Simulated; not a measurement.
```cif
data_structure
_symmetry_space_group_name_H-M 'P 1'
_symmetry_Int_Tables_number 1
_cell_length_a 6.7443
_cell_length_b 6.7443
_cell_length_c 8.0008
_cell_angle_alpha 114.928
_cell_angle_beta 114.928
_cell_angle_gamma 90.000
_cell_volume 292.21
loop_
_atom_site_label
_atom_site_type_symbol
_atom_site_fract_x
_atom_site_fract_y
_atom_site_fract_z
_atom_site_occupancy
Sn1 Sn 0.12500 0.12500 0.25000 1
Sn2 Sn 0.75383 0.75383 0.50766 1
Sn3 Sn 0.49617 0.49617 0.99234 1
Sn4 Sn 0.12500 0.62500 0.25000 1
Sn5 Sn 0.88352 0.38352 0.76704 1
Sn6 Sn 0.62500 0.12500 0.25000 1
Sn7 Sn 0.36648 0.86648 0.73296 1
O1 O 0.23842 0.52581 0.47684 1
O2 O 0.01158 0.29896 0.02316 1
O3 O 0.75691 0.06191 0.51382 1
O4 O 0.49309 0.79809 0.98618 1
O5 O 0.43542 0.62500 0.25000 1
O6 O 0.17641 0.38285 0.76570 1
O7 O 0.87770 0.12500 0.25000 1
O8 O 0.66070 0.86715 0.73430 1
O9 O 0.23842 0.95104 0.47684 1
O10 O 0.01158 0.72419 0.02316 1
O11 O 0.75691 0.45191 0.51382 1
O12 O 0.49309 0.18809 0.98618 1
O13 O 0.81458 0.62500 0.25000 1
O14 O 0.58930 0.38285 0.76570 1
O15 O 0.37230 0.12500 0.25000 1
O16 O 0.07359 0.86715 0.73430 1
```

Computed pressure about 11 GPa in this cell.

All numbers below come from DFT PBEsol, scalar-relativistic, plane waves, PAW.

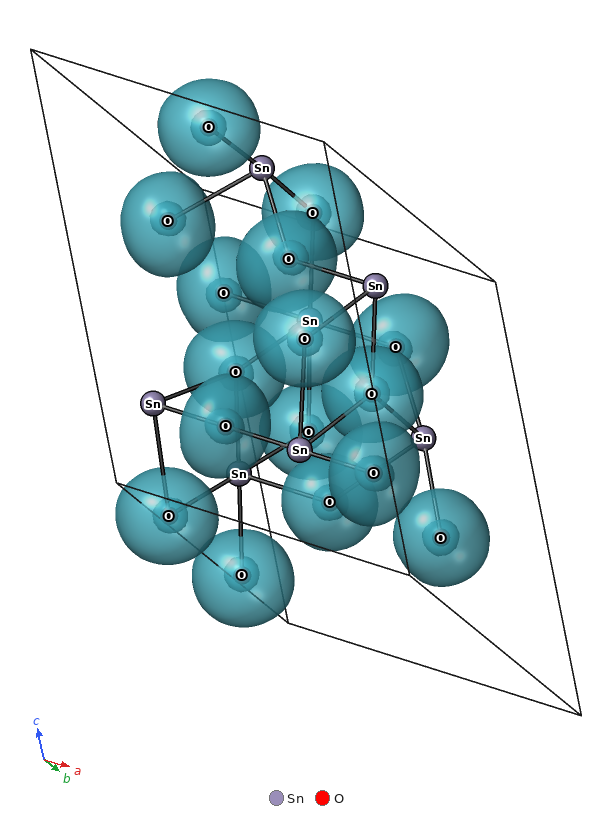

Sn7O16 (cell with a defect). Isosurface of the ELF at 0.65 (cyan), seen at an oblique angle. Core shells and regions of very low density are left out. Sticks mark near contacts.

Q: Describe the localisation domains.

A: The surface consists of 16 regions wrapped around O (the valence shell of each), counted in one cell of 23 atoms. Regions shared between cells count once.

Values along some short contacts:
Sn–O (1.67 Å): the ELF peaks at about 0.75 in the valence shell of O, 0.5 Å from its nucleus, and is about 0.30 at the midpoint: no shared electron pair shows on this line.

The PBEsol relaxation behind this (23 atoms in its input) took 2.7 min on 4 threads of Arm Neoverse V1, with a peak memory of 1.3 GiB. The command was `dft run input.yaml --threads 4 --pin off --max-ram 9216MiB --backend cpu --events-out ev --progress --plain --runs-dir out`. The host was shared, and the program was a development build.
